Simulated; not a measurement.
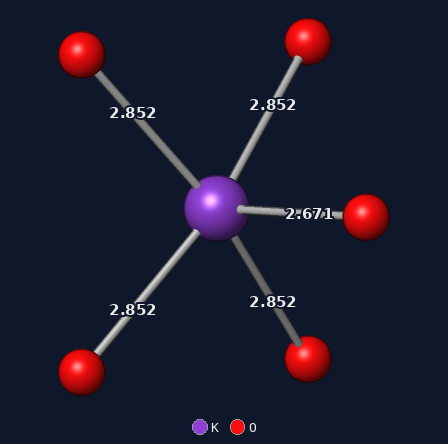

The surroundings of site K1 (at 0.000, 0.000, 0.331) in K₂HgO₂ (I4/mmm, No. 139), with bond lengths in Å.

The cell is taken from the geometry relaxed with the program, DFT, PBE, plane waves, PAW.

```xyz
10
Lattice="3.9954 0.0000 0.0000 0.0000 3.9954 0.0000 0.0000 0.0000 14.0660" Properties=species:S:1:pos:R:3 pbc="T T T"
K     0.0000    0.0000    4.6555
K     1.9977    1.9977    2.3775
Hg    0.0000    0.0000    0.0000
O     0.0000    0.0000    1.9849
O     1.9977    1.9977    5.0481
K     1.9977    1.9977   11.6885
K     0.0000    0.0000    9.4105
Hg    1.9977    1.9977    7.0330
O     1.9977    1.9977    9.0179
O     0.0000    0.0000   12.0811
```

Bond valence s = exp((R0 − d)/b), R0 fitted to published crystal structures with b = 0.37 Å; R0 in Å: K+–O 2.088.

**Calculate the bond-valence sum of K1 from the bonds drawn.**

1 × 0.207 + 4 × 0.127 = 0.71 v.u., against a formal valence of 1: underbonded (bonds long for this ion) by 0.29.

Further R0 (Å): Hg2+–O 1.939.

**And over the whole structure?**

| site | x, y, z | formal valence | bond-valence sum | difference |
| --- | --- | --- | --- | --- |
| K1 | 0.000, 0.000, 0.331 | +1 | 0.72 | -0.28 |
| Hg1 | 0.000, 0.000, 0.000 | +2 | 1.78 | -0.22 |
| O1 | 0.000, 0.000, 0.141 | −2 | 1.60 | -0.40 |

These sums include all anions within 5 Å. The global instability index (root mean square of the differences over all atoms) is 0.32 v.u.: above 0.2, which by the usual rule of thumb marks a strained structure. Cells relaxed with PBE tend to have slightly long bonds, which lowers the sums.

Cost: the PBE relaxation behind this (5 atoms in its input) took 31 s of wall time on 2 threads (processor not recorded). The command was `dft run input.yaml --threads 2 --pin off --max-ram 29491MiB --backend cpu --events-out ev --progress --plain --runs-dir out`. The program was a development build.
